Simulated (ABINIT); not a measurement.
# Run report: Ti, optical-spectrum calculation (part 2 of 2)

Ti (Im-3m, 1 atom in the cell); Kohn-Sham DFT of a periodic cell, LDA, HGH LDA, no spin polarisation (ABINIT 10.8.3); cutoff 870.76 eV, 14×14×14 k-mesh, Gaussian smearing of 0.2 eV. The structure derives from an entry of the Crystallography Open Database.

Geometry of the input (Å; fractional positions):
```
-1.6410  1.6410  1.6410
1.6410  -1.6410  1.6410
1.6410  1.6410  -1.6410
Ti 0.0000  0.0000  0.0000
```

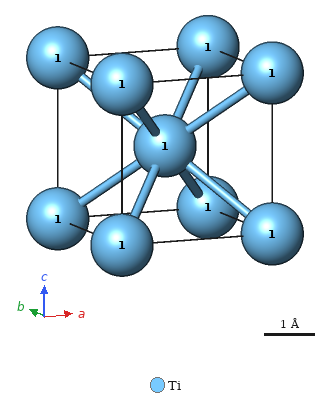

**Figure 1.** The structure (ball-and-stick view of the cell 2 times as large as that of the calculation, set on its symmetry axes, seen slightly off an axis; atoms are numbered from 1 in the order of the input). An atom can appear more than once, as a periodic image.

**Log, continued**
```
--- !ResultsGS
iteration_state: {dtset: 1, }
comment   : Summary of ground state results
lattice_vectors:
- [ -3.1010406,   3.1010406,   3.1010406, ]
- [  3.1010406,  -3.1010406,   3.1010406, ]
- [  3.1010406,   3.1010406,  -3.1010406, ]
lattice_lengths: [   5.37116,    5.37116,    5.37116, ]
lattice_angles: [109.471, 109.471, 109.471, ] # degrees, (23, 13, 12)
lattice_volume:   1.1928404E+02
convergence: {deltae:  7.860E-14, res2:  3.922E-14, residm:  2.437E-06, diffor: null, }
etotal    :  -3.54770056E+00
entropy   :   0.00000000E+00
fermie    :   1.65241018E-01
cartesian_stress_tensor: # hartree/bohr^3
- [  4.77577313E-04,   0.00000000E+00,   0.00000000E+00, ]
- [  0.00000000E+00,   4.77577313E-04,   0.00000000E+00, ]
- [  0.00000000E+00,   0.00000000E+00,   4.77577313E-04, ]
pressure_GPa:  -1.4051E+01
xred      :
- [  0.0000E+00,   0.0000E+00,   0.0000E+00, Ti]
cartesian_forces: # hartree/bohr
- [ -0.00000000E+00,  -0.00000000E+00,  -0.00000000E+00, ]
force_length_stats: {min:   0.00000000E+00, max:   0.00000000E+00, mean:   0.00000000E+00, }
...

 Integrated electronic density in atomic spheres:
 ------------------------------------------------
 Atom  Sphere_radius  Integrated_density
    1        2.00000          1.79644722
================================================================================

 ----iterations are completed or convergence reached----

 Mean square residual over all n,k,spin=   99.148E-10; max=  24.369E-07
 reduced coordinates (array xred) for    1 atoms
       0.000000000000      0.000000000000      0.000000000000
 rms dE/dt=  0.0000E+00; max dE/dt=  0.0000E+00; dE/dt below (all hartree)
    1       0.000000000000      0.000000000000      0.000000000000

 cartesian coordinates (angstrom) at end:
    1      0.00000000000000     0.00000000000000     0.00000000000000

 cartesian forces (hartree/bohr) at end:
    1     -0.00000000000000    -0.00000000000000    -0.00000000000000
 frms,max,avg= 0.0000000E+00 0.0000000E+00   0.000E+00  0.000E+00  0.000E+00 h/b

 cartesian forces (eV/Angstrom) at end:
    1     -0.00000000000000    -0.00000000000000    -0.00000000000000
 frms,max,avg= 0.0000000E+00 0.0000000E+00   0.000E+00  0.000E+00  0.000E+00 e/A
 length scales=  1.889726125908  1.889726125908  1.889726125908 bohr
              =  1.000000000000  1.000000000000  1.000000000000 angstroms
 Fermi (or HOMO) energy (hartree) =   0.16524   Average Vxc (hartree)=  -0.36191
 Eigenvalues (hartree) for nkpt= 168  k points:
 kpt#   1, nband=  6, wtk=  0.00146, kpt= -0.0179 -0.0179  0.0536 (reduced coord)
  -0.05170    0.19911    0.19911    0.20192    0.26586    0.26586
      occupation numbers for kpt#   1
   2.00000    0.00000    0.00000    0.00000    0.00000    0.00000
 prteigrs : prtvol=0 or 1, do not print more k-points.

--- !EnergyTerms
iteration_state     : {dtset: 1, }
comment             : Components of total free energy in Hartree
kinetic             :  5.90579128036146E+00
hartree             :  1.10962370436575E-01
xc                  : -1.19781837428403E+00
Ewald energy        : -4.69420939751229E+00
psp_core            :  4.36900465452870E-01
local_psp           : -9.24060196489907E-01
non_local_psp       : -3.18346807525461E+00
internal            : -3.54590192728993E+00
'-kT*entropy'       : -1.79863544473102E-03
total_energy        : -3.54770056273466E+00
total_energy_eV     : -9.65378502976571E+01
band_energy         :  4.57680528875351E-01
...

 Cartesian components of stress tensor (hartree/bohr^3)
  sigma(1 1)=  4.77577313E-04  sigma(3 2)=  0.00000000E+00
  sigma(2 2)=  4.77577313E-04  sigma(3 1)=  0.00000000E+00
  sigma(3 3)=  4.77577313E-04  sigma(2 1)=  0.00000000E+00

-Cartesian components of stress tensor (GPa)         [Pressure= -1.4051E+01 GPa]
- sigma(1 1)=  1.40508097E+01  sigma(3 2)=  0.00000000E+00
- sigma(2 2)=  1.40508097E+01  sigma(3 1)=  0.00000000E+00
- sigma(3 3)=  1.40508097E+01  sigma(2 1)=  0.00000000E+00

================================================================================
== DATASET  2 ==================================================================

--- !DatasetInfo
iteration_state: {dtset: 2, }
dimensions: {natom: 1, nkpt: 168, mband: 14, nsppol: 1, nspinor: 1, nspden: 1, mpw: 1048, }
cutoff_energies: {ecut:  32.0, pawecutdg:  -1.0, }
electrons: {nelect:   4.00000000E+00, charge:   0.00000000E+00, occopt:   7.00000000E+00, tsmear:   7.34986000E-03, }
meta: {optdriver: 0, ionmov: 0, optcell: 0, iscf: -3, paral_kgb: 0, }
...

 mkfilename : getden/=0, take file _DEN from output of DATASET   1.

 Exchange-correlation functional for the present dataset will be:
  LDA: Perdew-Wang 92 LSD fit to Ceperley-Alder data - ixc=7
  J.P.Perdew and Y.Wang, PRB 45, 13244 (1992)

 Real(R)+Recip(G) space primitive vectors, cartesian coordinates (Bohr,Bohr^-1):
 R(1)= -3.1010406  3.1010406  3.1010406  G(1)=  0.0000000  0.1612362  0.1612362
 R(2)=  3.1010406 -3.1010406  3.1010406  G(2)=  0.1612362  0.0000000  0.1612362
 R(3)=  3.1010406  3.1010406 -3.1010406  G(3)=  0.1612362  0.1612362  0.0000000
 Unit cell volume ucvol=  1.1928404E+02 bohr^3
 Angles (23,13,12)=  1.09471221E+02  1.09471221E+02  1.09471221E+02 degrees

 getcut: wavevector=  0.0000  0.0000  0.0000  ngfft=  30  30  30
         ecut(hartree)=     32.000   => boxcut(ratio)=   2.19338
--------------------------------------------------------------------------------

================================================================================

--- !BeginCycle
iteration_state: {dtset: 2, }
solver: {iscf: -3, nstep: 120, nline: 4, wfoptalg: 0, }
tolerances: {tolwfr: 1.00E-12, }
...

     iter   Etot(hartree)      deltaE(h)  residm     vres2
 Non-SCF case, kpt    1 ( -0.01786 -0.01786  0.05357), residuals and eigenvalues=
  8.55E-13  6.43E-13  2.40E-13  2.95E-13  6.71E-14  8.04E-14  3.24E-13  5.88E-13
  6.96E-14  2.49E-13  2.75E-12  7.38E-13  1.74E-10  1.35E-08
 -5.1698E-02  1.9911E-01  1.9911E-01  2.0192E-01  2.6586E-01  2.6586E-01
  8.4258E-01  8.4258E-01  8.4565E-01  1.0329E+00  1.0329E+00  1.0440E+00
  1.1055E+00  1.1055E+00
 prteigrs : prtvol=0 or 1, do not print more k-points.

--- !ResultsGS
iteration_state: {dtset: 2, }
comment   : Summary of ground state results
lattice_vectors:
- [ -3.1010406,   3.1010406,   3.1010406, ]
- [  3.1010406,  -3.1010406,   3.1010406, ]
- [  3.1010406,   3.1010406,  -3.1010406, ]
lattice_lengths: [   5.37116,    5.37116,    5.37116, ]
lattice_angles: [109.471, 109.471, 109.471, ] # degrees, (23, 13, 12)
lattice_volume:   1.1928404E+02
convergence: {deltae:  0.000E+00, res2:  0.000E+00, residm:  9.996E-13, diffor:  0.000E+00, }
etotal    :  -3.54770056E+00
entropy   :   0.00000000E+00
fermie    :   1.65241016E-01
cartesian_stress_tensor: null
pressure_GPa: null
xred      :
- [  0.0000E+00,   0.0000E+00,   0.0000E+00, Ti]
cartesian_forces: null
force_length_stats: {min: null, max: null, mean: null, }
...

 Integrated electronic density in atomic spheres:
 ------------------------------------------------
 Atom  Sphere_radius  Integrated_density
    1        2.00000          1.79644722
================================================================================

 ----iterations are completed or convergence reached----

 Mean square residual over all n,k,spin=   31.842E-14; max=  99.961E-14
 reduced coordinates (array xred) for    1 atoms
       0.000000000000      0.000000000000      0.000000000000

 cartesian coordinates (angstrom) at end:
    1      0.00000000000000     0.00000000000000     0.00000000000000
 length scales=  1.889726125908  1.889726125908  1.889726125908 bohr
              =  1.000000000000  1.000000000000  1.000000000000 angstroms
 Eigenvalues (hartree) for nkpt= 168  k points:
 kpt#   1, nband= 14, wtk=  0.00146, kpt= -0.0179 -0.0179  0.0536 (reduced coord)
  -0.05170    0.19911    0.19911    0.20192    0.26586    0.26586    0.84258    0.84258
   0.84565    1.03292    1.03292    1.04396    1.10549    1.10549
      occupation numbers for kpt#   1
   2.00000    0.00000    0.00000    0.00000    0.00000    0.00000    0.00000    0.00000
   0.00000    0.00000    0.00000    0.00000    0.00000    0.00000
 prteigrs : prtvol=0 or 1, do not print more k-points.

--- !EnergyTerms
iteration_state     : {dtset: 2, }
comment             : Components of total free energy in Hartree
kinetic             :  5.90579125725298E+00
hartree             :  1.10962370436575E-01
xc                  : -1.19781837428403E+00
Ewald energy        : -4.69420939751229E+00
psp_core            :  4.36900465452870E-01
local_psp           : -9.24060196489907E-01
non_local_psp       : -3.18346805287194E+00
internal            : -3.54590192801574E+00
'-kT*entropy'       : -1.79863544775437E-03
total_energy        : -3.54770056346349E+00
...

--- !EnergyTermsDC
iteration_state     : {dtset: 2, }
comment             : '"Double-counting" decomposition of free energy'
band_energy         :  4.57680524453801E-01
Ewald energy        : -4.69420939751229E+00
psp_core            :  4.36900465452870E-01
xc_dc               :  2.53726480318900E-01
internal            : -3.54590192728672E+00
'-kT*entropy'       : -1.79863544775437E-03
total_energy_dc     : -3.54770056273447E+00
...

================================================================================
== DATASET  3 ==================================================================

--- !DatasetInfo
iteration_state: {dtset: 3, }
dimensions: {natom: 1, nkpt: 168, mband: 10, nsppol: 1, nspinor: 1, nspden: 1, mpw: 1048, }
cutoff_energies: {ecut:  32.0, pawecutdg:  -1.0, }
electrons: {nelect:   4.00000000E+00, charge:   0.00000000E+00, occopt:   7.00000000E+00, tsmear:   7.34986000E-03, }
meta: {optdriver: 8, wfk_task: 7, }
...

 mkfilename : getwfk/=0, take file _WFK from output of DATASET   2.

 Exchange-correlation functional for the present dataset will be:
  LDA: Perdew-Wang 92 LSD fit to Ceperley-Alder data - ixc=7
  J.P.Perdew and Y.Wang, PRB 45, 13244 (1992)

--------------------------------------------------------------------------------

 Computation of velocity matrix elements (DDK)

 Parameters extracted from the Abinit header:
    ecut:     32.0
    nkpt:    5488
    mband:   14
    nsppol:  1
    nspinor: 1
    useylm:  0
    inclvkb: 2
    bmin: 1, bmax: 14
    Computing diagonal and off-diagonal matrix elements
    Between band index bmin: 1, bmax: 14

== END DATASET(S) ==============================================================
================================================================================

 -outvars: echo values of variables after computation  --------
            acell      1.8897261259E+00  1.8897261259E+00  1.8897261259E+00 Bohr
           etotal1    -3.5477005627E+00
           etotal2    -3.5477005627E+00
           etotal3     0.0000000000E+00
            fcart1    -0.0000000000E+00 -0.0000000000E+00 -0.0000000000E+00
            fcart3     0.0000000000E+00  0.0000000000E+00  0.0000000000E+00
            rprim     -1.6410000000E+00  1.6410000000E+00  1.6410000000E+00
                       1.6410000000E+00 -1.6410000000E+00  1.6410000000E+00
                       1.6410000000E+00  1.6410000000E+00 -1.6410000000E+00
           strten1     4.7757731322E-04  4.7757731322E-04  4.7757731322E-04
                       0.0000000000E+00  0.0000000000E+00  0.0000000000E+00
           strten3     0.0000000000E+00  0.0000000000E+00  0.0000000000E+00
                       0.0000000000E+00  0.0000000000E+00  0.0000000000E+00
 Calculation completed.
```

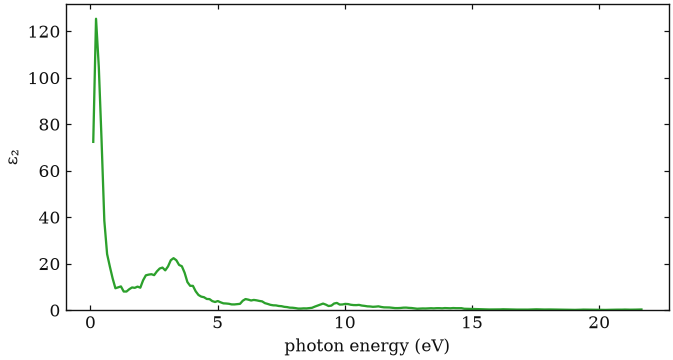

**Figure 2.** Imaginary part of the dielectric function (first component that the program prints). The highest peak, 125.4, lies at 0.22 eV.

**Key numbers**

| quantity | value |
| --- | --- |
| outcome | converged |
| space group (tolerance 0.01 Å) | Im-3m (229) |
| electrons treated | 4 |
| free energy | −96.5379 eV |
| Fermi energy | 4.496 eV |
| pressure | −14.05 GPa |
| largest force (length of the vector) | under 0.001 eV/Å |

Points of doubt noted for this run: cutoff too low for stress; no intraband term. The cell is under a tension of 14.1 GPa at this level, so it is not at its volume of zero pressure.

Hardware used: one thread of Arm Neoverse V1. The host was shared with other jobs.
